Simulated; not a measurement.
# CoO: one change and its effect

System: CoO (4 atoms in the cell).
Method of the first run: DFT PBEsol, scalar-relativistic, plane waves, PAW, spin-polarised.

The structure derives from a Materials Project entry. Text and figures count atoms from 1; the logs count them from 0 in places.

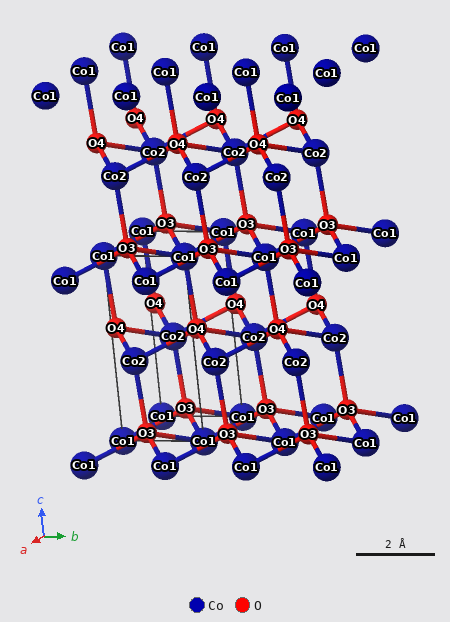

Fig. 1: The input geometry (ball-and-stick view of the reduced cell, repeated 2 × 3 × 2, seen slightly off an axis; atoms are numbered from 1 in the order of the input). An atom can appear more than once, as a periodic image.

**Input, the first run**
```yaml
crystal:
  lattice:
    - [1.6022198417, 0.9250420569, 5.1329417806]
    - [-1.6022198417, 0.9250420569, 5.1329417806]
    - [0.0, -1.8500841138, 5.1329417806]
  atoms:
    - { symbol: Co, position: [0.99948773, 0.99948773, 0.99948773] }
    - { symbol: Co, position: [0.49949059, 0.49949059, 0.49949059] }
    - { symbol: O, position: [0.37549553, 0.37549553, 0.37549553] }
    - { symbol: O, position: [0.8755255, 0.8755255, 0.8755255] }
basis:
  ecutwfc: 420
kpoints:
  mp_grid: { grid: [18, 18, 18] }
hamiltonian:
  xc: pbesol
scf:
  occupations: { method: gaussian, width: 0.1 }
  lower_state_search: "off"
output:
  forces: true
  stress: true
  eigenvalues: true
magnetization:
  spin_polarized: true
  initial_magnetization: 0.0
  spin_locking: { lock_magnetization: hard }
```

Command:
```bash
dft run input.yaml --threads 1 --pin off --max-ram 2560MiB --backend cpu --events-out ev --progress --plain --runs-dir out
```

Hardware: 1 thread of Intel Xeon (Granite Rapids), 32 GiB of memory available, shared host.

**Output, shortened to warnings, some set-up lines, iterations and results (the first run)**
```
Warning: output.stress: scf.convergence.dr2_threshold = 1e-7 eV (the SCF's general default) is looser than the 4e-10 eV advised for a printed stress (1e-10 eV for each atom of the cell: 4). What an SCF threshold leaves in a stress goes as its square root, and in the free energy as the threshold itself, and one threshold admits the most on a small cell: of the crystals measured, under no hybrid …
Basis set: ecut = 420 eV, 911 PW (Γ), FFT grids on a1−a3, a2−a3, a3, exchange–correlation on 48×48×80 points (8 copies of the dense FFT grid, shifted against one another)
Symmetry: 6 space group operations
k-points: 580 of 5832 (time reversal used)
Initial density: superposition of atomic densities (chi_scale 0.1, normalization cell, long waves kept (reshape's long-wave potential 0.00 eV rms))
[...]
SCF iter   1: F=—  HF=-11312.113260 eV  |F-HF|=—  |Δ(HF+E_count)|=         —  Δρ=2.14e-1 (↑2.14e-1 ↓2.14e-1)  dr2=6.79e1  dr2_m=0.00e0  M=0.000 μB ∫|m|=0.000 μB  β_m=0.30  …
SCF iter   2: F=—  HF=-11305.212602 eV  |F-HF|=—  |Δ(HF+E_count)|=    6.90e0  Δρ=7.00e-2 (↑7.00e-2 ↓7.00e-2)  dr2=3.39e0  dr2_m=0.00e0  M=0.000 μB ∫|m|=0.000 μB  β_m=0.27  …
SCF iter   3: F=—  HF=-11304.521123 eV  |F-HF|=—  |Δ(HF+E_count)|=   6.91e-1  Δρ=2.90e-2 (↑2.90e-2 ↓2.90e-2)  dr2=6.13e-1  dr2_m=0.00e0  M=0.000 μB ∫|m|=0.000 μB  β_m=0.64  …
SCF iter   4: F=—  HF=-11304.691329 eV  |F-HF|=—  |Δ(HF+E_count)|=   1.70e-1  Δρ=9.55e-2 (↑9.55e-2 ↓9.55e-2)  dr2=1.66e1  dr2_m=0.00e0  M=0.000 μB ∫|m|=0.000 μB  β_m=0.42  …
SCF iter   5: F=—  HF=-11304.471992 eV  |F-HF|=—  |Δ(HF+E_count)|=   2.19e-1  Δρ=4.74e-2 (↑4.74e-2 ↓4.74e-2)  dr2=4.13e0  dr2_m=0.00e0  M=0.000 μB ∫|m|=0.000 μB  β_m=0.35  …
[... 8 lines ...]
SCF iter  14: F=—  HF=-11304.410756 eV  |F-HF|=—  |Δ(HF+E_count)|=   2.87e-7  Δρ=2.54e-5 (↑2.54e-5 ↓2.54e-5)  dr2=1.13e-6  dr2_m=0.00e0  M=0.000 μB ∫|m|=0.000 μB  β_m=0.66  …
SCF iter  15: F=—  HF=-11304.410756 eV  |F-HF|=—  |Δ(HF+E_count)|=   8.96e-8  Δρ=3.05e-5 (↑3.05e-5 ↓3.05e-5)  dr2=1.51e-6  dr2_m=0.00e0  M=0.000 μB ∫|m|=0.000 μB  β_m=0.54  …
SCF iter  16: F=—  HF=-11304.410756 eV  |F-HF|=—  |Δ(HF+E_count)|=   2.43e-8  Δρ=1.40e-5 (↑1.40e-5 ↓1.40e-5)  dr2=2.52e-7  dr2_m=0.00e0  M=0.000 μB ∫|m|=0.000 μB  β_m=0.54  …
SCF iter  17: F=-11304.410756 eV  HF=-11304.410756 eV  |F-HF|=4.16e-8  |Δ(HF+E_count)|=   1.19e-8  Δρ=5.77e-6 (↑5.77e-6 ↓5.77e-6)  dr2=5.00e-8  dr2_m=0.00e0  M=0.000 μB …
SCF 1 converged in 17 iterations: F = -11304.410756 eV  dr2 = 5.00e-8
SCF converged after 17 iterations
Stability checked in part: among states of this total moment the steps that led to this state did not find it unstable. No probe was made; neither looks for a lower state of another moment (fixed_total_moment; see scf.lower_state_search)
Magnetization: 0.0000 μB (23.0000 up, 23.0000 down)
Absolute magnetization: 0.0000 μB (∫|ρ↑−ρ↓|)
Spin contamination: 0.0000 ħ² per cell (⟨S²⟩ above its minimum at these occupations)
Per-site moments (μB) at R_I (Å): [(0.0, 0.7874100006093925), (0.0, 0.7876185372767301), (0.0, 0.7876185372767301), (0.0, 0.7874100006093925)]
Free energy (F): -11304.410756 eV
Harris-Foulkes:  -11304.410756 eV  (|F-HF|=4.16e-8)
Internal energy: -11304.379320 eV  (E = F + TS)
E sigma→0 (E₀):  -11304.395038 eV
Entropy (-TS):   -0.031436 eV (-7.859 meV/atom)
Fermi energy:    11.037911 (↑ 11.037911, ↓ 11.037911) eV
--- Per-component energies (eV) ---
  E_band       = -736.548772
  E_kinetic    = 1236.967403
  E_local      = -7744.768453  (includes V_loc(G=0)·N_el)
  E_nonlocal   = 1025.497603
  E_hartree    = 3190.487322
  E_xc         = -452.186803
  E_vxc        = -584.130691  (∫ρ·V_xc dr)
  E_paw        = -3273.419047  (= ΣΔE_a)
  E_vpaw       = -1051.084777  (= ΣTr[D̂ρ^β])
  E_aug_tail   = 0.005069  (compensation charges beyond the density's cutoff)
  E_ewald      = -5287.409829
  E_core_change = 0.447414  (= ΣΔE_core)
  E_smearing   = -0.031436  (= −TS)
  E_closure    = -0.000000  (closes the sum)
  Σ components = -11304.410756   (vs F -11304.410756, Δ=0.00e0)
--- Forces (eV/Å), atoms counted from 1 ---
  atom   1  Co     0.00000000    -0.00000000     0.17084668
  atom   2  Co    -0.00000000    -0.00000000     0.16795398
  atom   3  O      0.00000000     0.00000000    -0.16770215
  atom   4  O      0.00000000     0.00000000    -0.17108863
  max |Σ_I F_I| component: 9.88e-6 eV/Å
--- Stress (GPa, compression-positive) ---
      -22.474779       0.000000       0.000000
        0.000000     -22.474779      -0.000000
        0.000000      -0.000000     -20.217540
  P = ⅓ Tr σ = -21.7224 GPa (-217.224 kbar)
```

The second run used a changed input.

**The two runs side by side**

| quantity | the first run | the second run |
| --- | --- | --- |
| outcome | converged | converged |
| free energy per atom (eV) | −2826.1027 | −2826.2574 |
| energy per atom, smearing taken to zero (eV) | −2826.0988 | −2826.2536 |
| gap on the mesh (eV) | 0.00 | 0.00 |
| net moment of the cell (μB) | 0.00 | 5.00 |
| absolute moment of the cell (μB) | 0.00 | 5.01 |
| pressure (GPa) | −21.72 | −10.57 |
| largest force (eV/Å) | 0.171 | 0.190 |
| SCF iterations | 17 | 17 |
| irreducible k-points | 580 | 580 |
| plane waves at Γ | 911 | 911 |
| wall time (shared host) | 45 s | 2 min |

What was changed in the input?

The change (lines with − go, lines with + come):
```diff
-  initial_magnetization: 0.0
+  initial_magnetization: 5.0
```

The total moment is fixed by the input in the first run and the second run, so the state need not be the lowest. With the same functional and potentials, the second run lies 154.7 meV per atom lower. The net moment of the cell goes from 0.00 to 5.00 μB. The pressure goes from −21.72 to −10.57 GPa. The number of SCF iterations is the same. On the same kind of shared host the second run took about 2.6 times as long.

**Output, shortened to warnings, some set-up lines, iterations and results (the second run)**
```
Warning: output.stress: scf.convergence.dr2_threshold = 1e-7 eV (the SCF's general default) is looser than the 4e-10 eV advised for a printed stress (1e-10 eV for each atom of the cell: 4). What an SCF threshold leaves in a stress goes as its square root, and in the free energy as the threshold itself, and one threshold admits the most on a small cell: of the crystals measured, under no hybrid …
Basis set: ecut = 420 eV, 911 PW (Γ), FFT grids on a1−a3, a2−a3, a3, exchange–correlation on 48×48×80 points (8 copies of the dense FFT grid, shifted against one another)
Symmetry: 6 space group operations
k-points: 580 of 5832 (time reversal used)
Initial density: superposition of atomic densities (chi_scale 0.1, normalization cell, long waves kept (reshape's long-wave potential 0.00 eV rms))
[...]
SCF iter   1: F=—  HF=-11310.468481 eV  |F-HF|=—  |Δ(HF+E_count)|=         —  Δρ=2.17e-1 (↑2.17e-1 ↓1.76e-1)  dr2=5.62e1  dr2_m=3.03e-1  M=5.000 μB ∫|m|=5.000 μB  β_m=0.30  …
SCF iter   2: F=—  HF=-11304.451477 eV  |F-HF|=—  |Δ(HF+E_count)|=    6.02e0  Δρ=1.53e-1 (↑6.47e-2 ↓1.53e-1)  dr2=2.08e0  dr2_m=4.43e0  M=5.000 μB ∫|m|=5.012 μB  β_m=0.28  …
SCF iter   3: F=—  HF=-11304.362824 eV  |F-HF|=—  |Δ(HF+E_count)|=   8.87e-2  Δρ=9.77e-2 (↑6.99e-2 ↓9.77e-2)  dr2=5.76e-1  dr2_m=2.70e0  M=5.000 μB ∫|m|=5.015 μB  β_m=0.13  …
SCF iter   4: F=—  HF=-11304.635740 eV  |F-HF|=—  |Δ(HF+E_count)|=   2.73e-1  Δρ=6.66e-2 (↑5.93e-2 ↓6.66e-2)  dr2=5.15e-1  dr2_m=1.49e0  M=5.000 μB ∫|m|=5.015 μB  β_m=0.40  …
SCF iter   5: F=—  HF=-11305.381577 eV  |F-HF|=—  |Δ(HF+E_count)|=   7.46e-1  Δρ=1.31e-1 (↑3.26e-2 ↓1.31e-1)  dr2=1.16e1  dr2_m=1.07e0  M=5.000 μB ∫|m|=5.037 μB  β_m=0.28  …
[... 8 lines ...]
SCF iter  14: F=—  HF=-11305.029501 eV  |F-HF|=—  |Δ(HF+E_count)|=   1.65e-7  Δρ=2.07e-5 (↑1.43e-5 ↓2.07e-5)  dr2=3.00e-7  dr2_m=1.20e-8  M=5.000 μB ∫|m|=5.014 μB  β_m=0.68  …
SCF iter  15: F=—  HF=-11305.029501 eV  |F-HF|=—  |Δ(HF+E_count)|=   4.40e-8  Δρ=2.34e-5 (↑6.18e-6 ↓2.34e-5)  dr2=3.77e-7  dr2_m=3.55e-8  M=5.000 μB ∫|m|=5.014 μB  β_m=0.68  …
SCF iter  16: F=-11305.029501 eV  HF=-11305.029501 eV  |F-HF|=3.64e-8  |Δ(HF+E_count)|=   1.07e-8  Δρ=8.02e-6 (↑2.17e-6 ↓8.02e-6)  dr2=4.20e-8  dr2_m=4.41e-9  M=5.000 μB …
SCF iter  17: F=-11305.029501 eV  HF=-11305.029501 eV  |F-HF|=1.95e-10  |Δ(HF+E_count)|=  4.33e-10  Δρ=9.82e-7 (↑5.60e-7 ↓9.82e-7)  dr2=7.25e-10  dr2_m=4.34e-11  M=5.000 μB …
SCF 1 converged in 17 iterations: F = -11305.029501 eV  dr2 = 7.25e-10
SCF converged after 17 iterations
Stability checked in part: among states of this total moment the steps that led to this state did not find it unstable. No probe was made; neither looks for a lower state of another moment (fixed_total_moment; see scf.lower_state_search)
an eigenvalue changed by more than its tolerance at an iteration that met the thresholds in force, so the SCF went on 1 time: the last check found none over its tolerance
Magnetization: 5.0000 μB (25.5000 up, 20.5000 down)
Absolute magnetization: 5.0143 μB (∫|ρ↑−ρ↓|, with the PAW one-centre terms)
Spin contamination: 0.0298 ħ² per cell (⟨S²⟩ above its minimum at these occupations)
Per-site moments (μB) at R_I (Å): [(2.022965071922082, 0.7874100006093925), (2.0234500124154713, 0.7876185372767301), (0.2555171438947799, 0.7876185372767301), (0.2555965140059508, 0.7874100006093925)]
Free energy (F): -11305.029501 eV
Harris-Foulkes:  -11305.029501 eV  (|F-HF|=1.95e-10)
Internal energy: -11304.999294 eV  (E = F + TS)
E sigma→0 (E₀):  -11305.014397 eV
Entropy (-TS):   -0.030207 eV (-7.552 meV/atom)
Fermi energy:    10.865460 (↑ 10.797468, ↓ 10.933451) eV
--- Per-component energies (eV) ---
  E_band       = -740.668063
  E_kinetic    = 1236.003474
  E_local      = -7739.728028  (includes V_loc(G=0)·N_el)
  E_nonlocal   = 1026.843194
  E_hartree    = 3185.717346
  E_xc         = -452.287618
  E_vxc        = -584.242431  (∫ρ·V_xc dr)
  E_paw        = -3274.590393  (= ΣΔE_a)
  E_vpaw       = -1050.985289  (= ΣTr[D̂ρ^β])
  E_aug_tail   = 0.005147  (compensation charges beyond the density's cutoff)
  E_ewald      = -5287.409829
  E_core_change = 0.447414  (= ΣΔE_core)
  E_smearing   = -0.030207  (= −TS)
  E_closure    = -0.000000  (closes the sum)
  Σ components = -11305.029501   (vs F -11305.029501, Δ=0.00e0)
--- Forces (eV/Å), atoms counted from 1 ---
  atom   1  Co     0.00000000    -0.00000000     0.18797357
  atom   2  Co    -0.00000000    -0.00000000     0.18509551
  atom   3  O      0.00000000     0.00000000    -0.18340124
  atom   4  O      0.00000000     0.00000000    -0.18965550
  max |Σ_I F_I| component: 1.23e-5 eV/Å
--- Stress (GPa, compression-positive) ---
      -12.013662       0.000000       0.000000
        0.000000     -12.013662      -0.000000
        0.000000      -0.000000      -7.673886
  P = ⅓ Tr σ = -10.5671 GPa (-105.671 kbar)
```

For both runs: Warnings: the SCF threshold is looser than advised for the printed stress. For the first run: The cell is under a tension of 22 GPa at this level, so it is not at its volume of zero pressure. For the second run: The cell is under a tension of 10.6 GPa at this level, so it is not at its volume of zero pressure.
